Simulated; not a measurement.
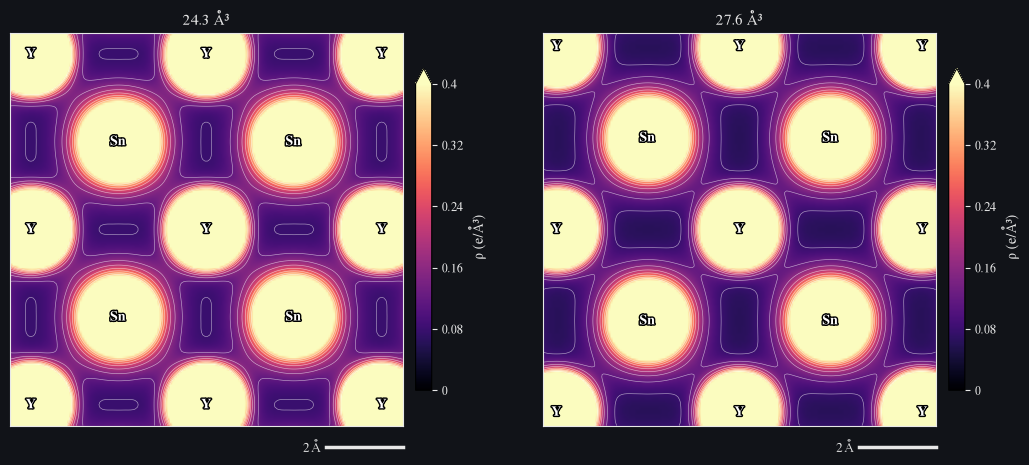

YSn₃. The valence electron density of cells scaled evenly to different volumes (given per atom above each panel), on the (100) plane of each (indices in the axes of the cell below), at one length scale and on one colour scale.

Computed without spin polarisation.

Theory: DFT PBEsol, scalar-relativistic, plane waves, PAW.

Core electrons are frozen (PAW), and the valence fields are smoothed inside the atomic spheres.

The largest cell:

```
CELL_PARAMETERS angstrom
4.79714 0.00000 0.00000
0.00000 4.79714 0.00000
0.00000 0.00000 4.79714
ATOMIC_POSITIONS crystal
Y 0.00000 0.00000 0.00000
Sn 0.00000 0.50000 0.50000
Sn 0.50000 0.00000 0.50000
Sn 0.50000 0.50000 0.00000
```

| volume (Å³/atom) | Y–Sn contact in the plane (Å) | ρ at its midpoint (e/Å³) | pressure (GPa) | 
| --- | --- | --- | --- |
| 24.34 | 3.253 | 0.156 | 2.1 | 
| 25.09 | 3.286 | ? | ? | 
| 27.60 | 3.392 | 0.130 | −5.0 | 

> Estimate the missing row, and compare with the calculation.

Over the known rows ln ρ falls by 1.31 per Å of Y–Sn distance (the line through the two), which gives 0.149 e/Å³ at 3.286 Å; the calculation gives 0.149 e/Å³. For the pressure, a straight line in volume between the neighbouring rows gives 0.5 GPa; the calculation gives 0.0, lower because pressure rises ever faster on compression.

Timing: 3 timed runs behind this (PBEsol single point; inputs of 4 atoms) took 11 to 44 s of wall time each, on one thread of Arm Neoverse V1. Launch command: `dft run input.yaml --threads 1 --pin off --max-ram 2560MiB --backend cpu --events-out ev --progress --plain --runs-dir out`. The hosts were shared with other jobs. The program was a development build.
